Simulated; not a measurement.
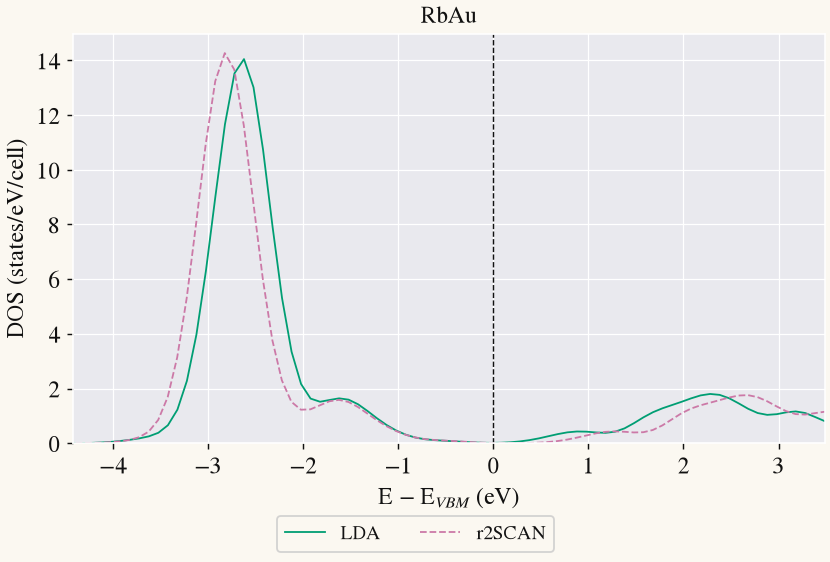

Total densities of states of CsCl-type RbAu, space group Pm-3m (No. 221), 2 atoms in the cell (cubic a = 4.098 Å), by two methods on the same cell. The DOS curves are built from the levels of the k mesh with Gaussians 0.55 eV wide, which also blur the band edges; ripples of that width can come from the mesh. Each is counted from its own valence-band top.

### How do the methods compare?

LDA gives a gap of 0.14 eV and r2SCAN gives a gap of 0.54 eV. In the window shown, the tallest filled peak lies at −2.6 eV in LDA and −2.8 eV in r2SCAN.

Settings. LDA: all-electron LAPW, no spin polarisation, no spin-orbit coupling, 7×7×7 k mesh, Fermi-Dirac smearing of 0.05 eV. r2SCAN: all-electron LAPW, no spin polarisation, no spin-orbit coupling, 7×7×7 k mesh, Fermi-Dirac smearing of 0.05 eV.

Gaps are the smallest over all k points computed. The mesh misses the band edges, which the band path finds closer together. Spin-orbit coupling is left out, which matters for Au. LDA, GGA and most meta-GGA functionals understate gaps.

Wall-clock times with 2 atoms in the input: LDA band structure, 17 s; r2SCAN band structure, 20 s. They ran on one thread of Intel Xeon at 2.7 GHz. Each time covers all that its run computed. The hosts were shared, so the times are rough. The program was a development build.
